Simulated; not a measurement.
# Calculations on Sc

## 1. Relaxation

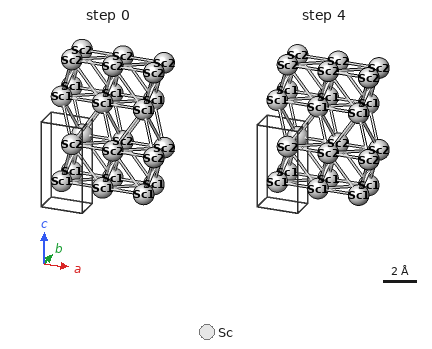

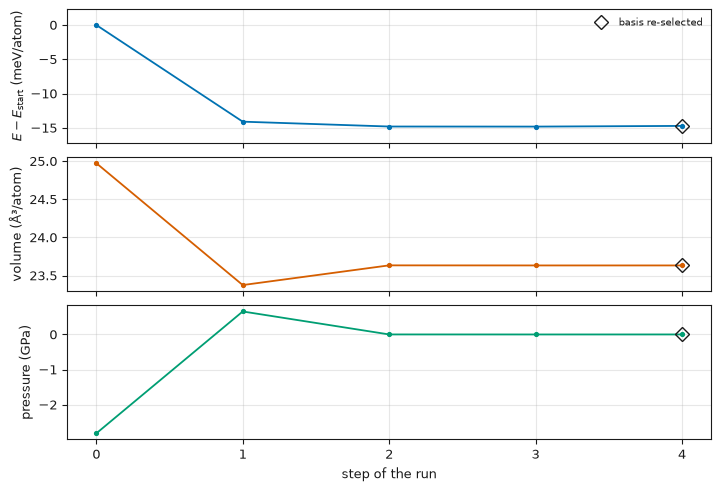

First and last geometry of a relaxation of solid Sc (set up in P6_3/mmc), with the history of the run. The picture is a ball-and-stick view of the cell of the calculation, repeated 3 × 2 × 2 with one cell outlined, seen slightly off an axis.

Computed with an electronic-structure code, DFT PBEsol, scalar-relativistic, plane waves, PAW. Settings: plane-wave cutoff 420 eV; k-point mesh 15 × 15 × 8; occupations gaussian; smearing width 0.1 eV; no spin polarisation; cell and atoms relaxed; force threshold 0.005 eV/Å; at most 80 steps.

> What do the curves and the structures tell?

It converged. Over 3 accepted moves (4 points after the start) the energy falls by 14.7 meV per atom. All forces vanish by symmetry, so only the cell relaxes. The pressure goes from −2.82 to 0.00 GPa. The SCF was repeated once at an unchanged geometry on a basis and grid sized afresh for the cell, which shifted the energy by 0.1 meV per atom at most. The atoms keep their places relative to the cell (all moves are under 0.005 Å). The drawn cell changes as follows: a = b 3.309 → 3.277 Å (−1.0 %), c 5.268 → 5.083 Å (−3.5 %); the volume changes by −5.4 %. Some distances before and after: Sc1–Sc2 3.254 → 3.168 Å, Sc1–Sc1 3.309 → 3.277 Å. The space group stays P6_3/mmc (No. 194).

```json
{"step": "0", "E − E(0), meV/atom": "0.00", "pressure, GPa": "-2.82", "volume, Å³/atom": "24.974", "note": ""}
{"step": "1", "E − E(0), meV/atom": "-14.09", "pressure, GPa": "0.66", "volume, Å³/atom": "23.375", "note": ""}
{"step": "2", "E − E(0), meV/atom": "-14.80", "pressure, GPa": "0.00", "volume, Å³/atom": "23.634", "note": ""}
{"step": "3", "E − E(0), meV/atom": "-14.81", "pressure, GPa": "0.00", "volume, Å³/atom": "23.633", "note": ""}
{"step": "4", "E − E(0), meV/atom": "-14.71", "pressure, GPa": "0.00", "volume, Å³/atom": "23.633", "note": "same geometry, new basis"}
```

## 2. Relaxation

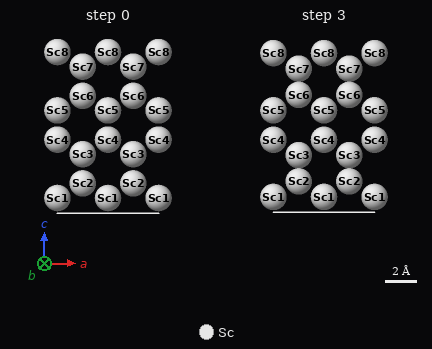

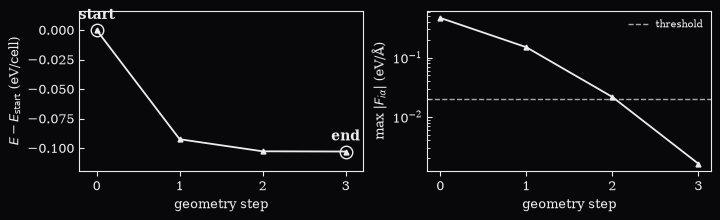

First and last geometry of a relaxation of a slab of composition Sc (cut from the P6_3/mmc phase), with the history of the run. The picture is a spheres-only view of the 2 × 1 repeat of the cell, outlined in the plane, without the vacuum, seen along the b axis.

Case: (1 0 0) slab, atoms relaxed. The slab is the (1 0 0) face of Sc.

The calculation used DFT PBEsol, scalar-relativistic, plane waves, PAW. Settings: plane-wave cutoff 420 eV; k-point mesh 11 × 7 × 1; occupations gaussian; smearing width 0.1 eV; no spin polarisation; dipole correction; atoms relaxed in a fixed cell; force threshold 0.02 eV/Å; at most 60 steps.

Question: What do the curves and the structures tell?

Answer: It converged. After 3 geometry steps the energy has fallen by 0.103 eV per cell of the calculation. Largest force component: 0.47 eV/Å at the start, 0.0016 eV/Å at the end. The largest moves relative to the layer's centre, 0.13 Å, are those of Sc2 and Sc7. Sc2 goes along the normal (+c). The cell stays as it was. Among the contacts that change: Sc1–Sc3 3.277 → 3.162 Å, Sc2–Sc3 3.168 → 3.058 Å, Sc3–Sc5 3.277 → 3.339 Å, Sc1–Sc2 3.168 → 3.186 Å. The run took of the order of 4 core-minutes on a shared host.

## 3. A change

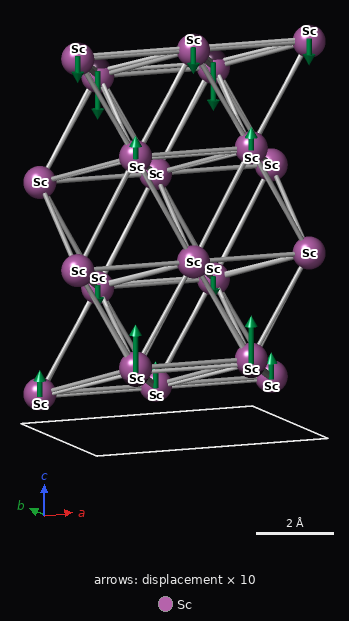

A (1 0 0) slab of Sc as cut from the relaxed bulk, drawn pale, and a changed version of it, drawn solid. The green arrows show how the atoms are displaced, magnified 10 times. A ball-and-stick model of the 2 × 1 repeat of the cell, outlined in the plane, without the vacuum, seen slightly off an axis.

The calculation used DFT PBEsol, scalar-relativistic, plane waves, PAW. (plane-wave cutoff 420 eV; occupations gaussian; smearing width 0.1 eV; no spin polarisation) The k-mesh is chosen for each cell (11×7×12, 11×7×1).

> What was done to the structure, and with what result?

The atoms of the slab are relaxed at the bulk's in-plane cell. The surface energy (mean of the two faces) falls from 1.37 to 1.32 J/m². The top spacing, between the Sc and Sc planes, goes from 0.95 to 1.00 Å (+6.1 %), the bottom one (Sc to Sc) from 0.95 to 1.00 Å (+6.1 %). The work function of the top face goes from 3.65 to 3.60 eV. The cell doesn't change. The largest moves relative to the layer's centre, 0.13 Å, are those of Sc atoms. Some distances before and after: Sc–Sc 3.277 → 3.159 to 3.339 Å, Sc–Sc 3.168 → 3.058 to 3.186 Å.
